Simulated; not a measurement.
**A series of single points on WS2**

System: WS2 (6 atoms in the cell).
Method: DFT PBE+D3(BJ), scalar-relativistic, plane waves, PAW, no spin polarisation.

The 8 runs differ only in the geometry, by a shift of atoms along one path in a fixed cell. The shift s is measured from run 5: W1 moves along the Cartesian direction (0.00, 1.00, 0.00), and W2, S3, S4, S5 and S6 with it in fixed proportion. The structure derives from an entry of the Crystallography Open Database.

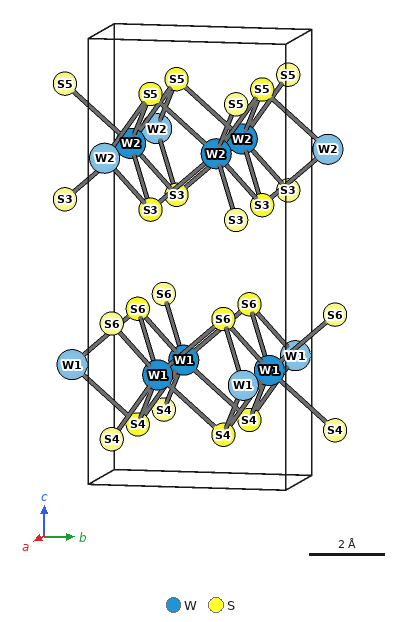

Figure 1. The structure of run 5 (ball-and-stick view of the cell 2 times as large as that of the calculation, set on its symmetry axes, seen slightly off an axis; neighbours outside the cell are drawn fainter; atoms are numbered from 1 in the order of the input). An atom can appear more than once, as a periodic image.

### Input of run 5
```yaml
crystal:
  lattice:
    - [3.154206188, 0.0, 0.0]
    - [-1.577103094, 2.7316226876, 0.0]
    - [0.0, 0.0, 12.1399089379]
  atoms:
    - { symbol: W, position: [0.3516374718, 0.7032749437, 0.25] }
    - { symbol: W, position: [0.6483625282, 0.2967250563, 0.75] }
    - { symbol: S, position: [0.315246217, 0.6304924341, 0.6202874187] }
    - { symbol: S, position: [0.684753783, 0.3695075659, 0.1202874187] }
    - { symbol: S, position: [0.315246217, 0.6304924341, 0.8797125813] }
    - { symbol: S, position: [0.684753783, 0.3695075659, 0.3797125813] }
basis:
  ecutwfc: 420
kpoints:
  mp_grid: { grid: [12, 12, 4] }
hamiltonian:
  xc: pbe
  dispersion: d3bj
scf:
  occupations: { method: gaussian, width: 0.05 }
output:
  forces: true
  stress: true
  eigenvalues: true
```

Command:
```bash
dft run input.yaml --threads 2 --pin off --max-ram 5120MiB --backend cpu --events-out ev --progress --plain --runs-dir out
```

Lattice vectors (Å) and fractional positions of run 5:
```
   3.154206    0.000000    0.000000
  -1.577103    2.731623    0.000000
   0.000000    0.000000   12.139909
W   0.351637  0.703275  0.250000
W   0.648363  0.296725  0.750000
S   0.315246  0.630492  0.620287
S   0.684754  0.369508  0.120287
S   0.315246  0.630492  0.879713
S   0.684754  0.369508  0.379713
```

Run 2 differs from it as follows:
```diff
-    - { symbol: W, position: [0.3516374718, 0.7032749437, 0.25] }
-    - { symbol: W, position: [0.6483625282, 0.2967250563, 0.75] }
-    - { symbol: S, position: [0.315246217, 0.6304924341, 0.6202874187] }
-    - { symbol: S, position: [0.684753783, 0.3695075659, 0.1202874187] }
-    - { symbol: S, position: [0.315246217, 0.6304924341, 0.8797125813] }
-    - { symbol: S, position: [0.684753783, 0.3695075659, 0.3797125813] }
+    - { symbol: W, position: [0.2784209178, 0.5568418357, 0.25] }
+    - { symbol: W, position: [0.7215790822, 0.4431581643, 0.75] }
+    - { symbol: S, position: [0.3875946822, 0.7751893644, 0.6202874187] }
+    - { symbol: S, position: [0.6124053178, 0.2248106356, 0.1202874187] }
+    - { symbol: S, position: [0.3875946822, 0.7751893644, 0.8797125813] }
+    - { symbol: S, position: [0.6124053178, 0.2248106356, 0.3797125813] }
```

### Results, with one run withheld

```tsv
run	shift s of W1 (Å)	free energy per atom, from the lowest run given (meV)	pressure (GPa)	gap on the mesh (eV)	force along the path (eV/Å)
1	−0.5000	24.28	0.80	0.80	0.749
2	−0.4000	?	?	?	?
3	−0.3000	4.95	0.18	0.87	0.384
4	−0.2000	0.29	0.03	0.88	0.178
5	0.0000	0.00	0.03	0.88	−0.126
6	0.2000	5.95	0.24	0.87	−0.188
7	0.2500	7.44	0.30	0.87	−0.167
8	0.3000	8.71	0.35	0.87	−0.136
```

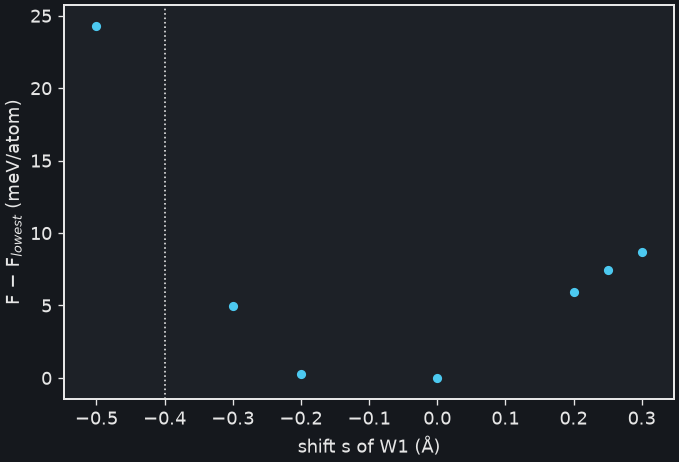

Figure 2. Free energy per atom of the runs given; the dotted line marks run 2.

Estimate the energy of run 2 from the others.

A cubic polynomial in the coordinate, fitted to the 7 runs given, misses them by at most 0.31 meV per atom. With x = s + 0.0357, it reads F = −0.36483 + 11.967 x + 86.003 x² − 117.18 x³ (meV per atom). At run 2 it gives 12.35 meV per atom, and the run itself gives 13.06. The slope of the fit gives a force −dF/ds of 0.584 eV/Å along the path (summed over the atoms that move), and the printed forces give 0.587 eV/Å. The fit has its minimum at s = −0.0975 Å. The fit misses that run by 0.71 meV per atom. The gap on the mesh lies between 0.80 eV (run 1) and 0.88 eV (run 5); run 2 has 0.84 eV. These are gaps of this functional on this mesh, which can miss the band edges; they aren't the measured gap.

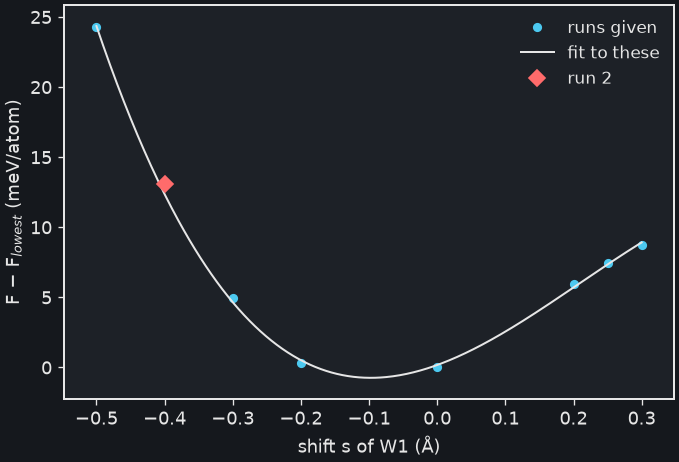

Figure 3. The fit and the withheld run.

### Output, shortened to warnings, some set-up lines, iterations and results (run 2)
```
Basis set: ecut = 420 eV, 2033 PW (Γ), exchange–correlation on 48×48×180 points (8 copies of the dense FFT grid, shifted against one another)
Symmetry: 8 space group operations
k-points: 129 of 576
Initial density: superposition of atomic densities (neutral atoms: chi_scale 0, normalization atom), corrected by the library's trained network
[...]
SCF iter   1: F=—  HF=-24385.225255 eV  |F-HF|=—  |Δ(HF+E_count)|=         —  Δρ=5.14e-3  dr2=1.11e-2  ethr=1.77e-3  ⟨swp⟩=6.3  Hψ=19349  notcnv=0
SCF iter   2: F=—  HF=-24385.230402 eV  |F-HF|=—  |Δ(HF+E_count)|=   5.15e-3  Δρ=2.83e-3  dr2=2.21e-3  ethr=2.13e-5  ⟨swp⟩=2.0  Hψ=6693  notcnv=0  defer=15
SCF iter   3: F=—  HF=-24385.234613 eV  |F-HF|=—  |Δ(HF+E_count)|=   4.21e-3  Δρ=8.45e-4  dr2=3.51e-4  ethr=4.26e-6  ⟨swp⟩=2.1  Hψ=5802  notcnv=0  defer=15
SCF iter   4: F=—  HF=-24385.234955 eV  |F-HF|=—  |Δ(HF+E_count)|=   3.42e-4  Δρ=8.55e-5  dr2=1.01e-5  ethr=6.76e-7  ⟨swp⟩=2.0  Hψ=5926  notcnv=0  defer=15
SCF iter   5: F=—  HF=-24385.234997 eV  |F-HF|=—  |Δ(HF+E_count)|=   4.26e-5  Δρ=2.43e-5  dr2=5.99e-7  ethr=1.95e-8  ⟨swp⟩=2.0  Hψ=5928  notcnv=0  defer=15
SCF iter   6: F=-24385.234997 eV  HF=-24385.234997 eV  |F-HF|=1.39e-8  |Δ(HF+E_count)|=   3.49e-7  Δρ=6.30e-6  dr2=5.03e-8  ethr=1.92e-10  ⟨swp⟩=9.3  Hψ=20181  notcnv=0
SCF 1 converged in 6 iterations: F = -24385.234997 eV  dr2 = 5.03e-8
SCF converged after 6 iterations
Free energy (F): -24385.234997 eV
Harris-Foulkes:  -24385.234997 eV  (|F-HF|=1.39e-8)
Internal energy: -24385.234997 eV  (E = F + TS)
E sigma→0 (E₀):  -24385.234997 eV
Fermi energy:    12.551439 eV
--- Per-component energies (eV) ---
  E_band       = -356.786135
  E_kinetic    = 1334.991248
  E_local      = -3361.270151  (includes V_loc(G=0)·N_el)
  E_nonlocal   = 114.932599
  E_hartree    = 1328.183111
  E_xc         = -925.374443
  E_vxc        = -831.526164  (∫ρ·V_xc dr)
  E_paw        = -19526.349527  (= ΣΔE_a)
  E_vpaw       = -270.277365  (= ΣTr[D̂ρ^β])
  E_aug_tail   = -0.000123  (compensation charges beyond the density's cutoff)
  E_ewald      = -3347.736758
  E_disp       = -2.610953  (pairwise vdW)
  E_smearing   = -0.000000  (= −TS)
  E_closure    = 0.000000  (closes the sum)
  Σ components = -24385.234997   (vs F -24385.234997, Δ=0.00e0)
--- Forces (eV/Å), atoms counted from 1 ---
  atom   1  W      0.00000000     0.17639348     0.00000000
  atom   2  W     -0.00000000    -0.17639348    -0.00000000
  atom   3  S     -0.00000000    -0.05926058     0.10314011
  atom   4  S     -0.00000000     0.05926058     0.10314011
  atom   5  S      0.00000000    -0.05926058    -0.10314011
  atom   6  S      0.00000000     0.05926058    -0.10314011
  max |Σ_I F_I| component: 2.08e-17 eV/Å
--- Stress (GPa, compression-positive) ---
        0.071334       0.000000      -0.000000
        0.000000       0.101267       0.000000
       -0.000000       0.000000       1.156491
  P = ⅓ Tr σ = 0.4430 GPa (4.430 kbar)
```

Notes: Spin–orbit coupling is left out, which matters for W.

Cost: 8 timed runs behind this (PBE+D3(BJ) single point; inputs of 6 atoms) took 9 to 9.6 s of wall time each (median 9.3 s), on 2 threads of Arm Neoverse V2. The hosts were shared, and the program was a development build.
